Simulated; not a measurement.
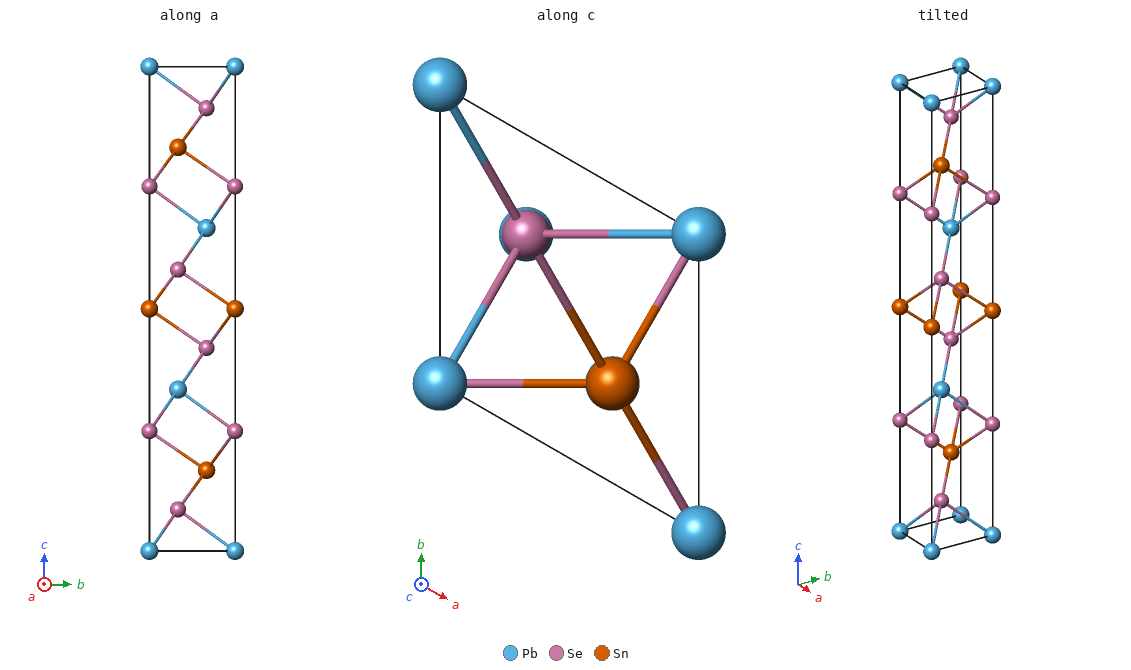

The crystal in a ball-and-stick representation, seen along the a axis, along the c axis and slightly off an axis. One conventional unit cell is framed, with atoms on its boundary repeated.

Cell parameters: a = 4.31 Å, b = 4.31 Å, c = 21.13 Å, α = 90.00°, β = 90.00°, γ = 120.00°.

Question: What is the formula unit?

Answer: SnPbSe$_{2}$. The cell holds 3 Sn, 3 Pb, 6 Se, counting shared atoms by their share.

Question: Which Bravais lattice does it have?

Answer: Rhombohedral (trigonal R) lattice; the crystal system is trigonal.

Question: Determine the space group.

Answer: R-3m (No. 166), with Pb on 3a, Se on 6c and Sn on 3b.

Question: Give the prototype.

Answer: Α-NaFeO₂ type.

Question: Describe the connectivity.

Answer: The bonds build a three-dimensional framework.

Starting structure: a structure listed in the Materials Project. Earlier steps of the study may have refined or changed the cell and positions. It was the input of a calculation with the program.

Timing: the PBEsol single point behind this (4 atoms in its input) took 3.6 s (wall time) on 8 threads of Arm Neoverse V2, with a peak memory of 0.75 GiB. The host was shared with other jobs. The program was a development build.
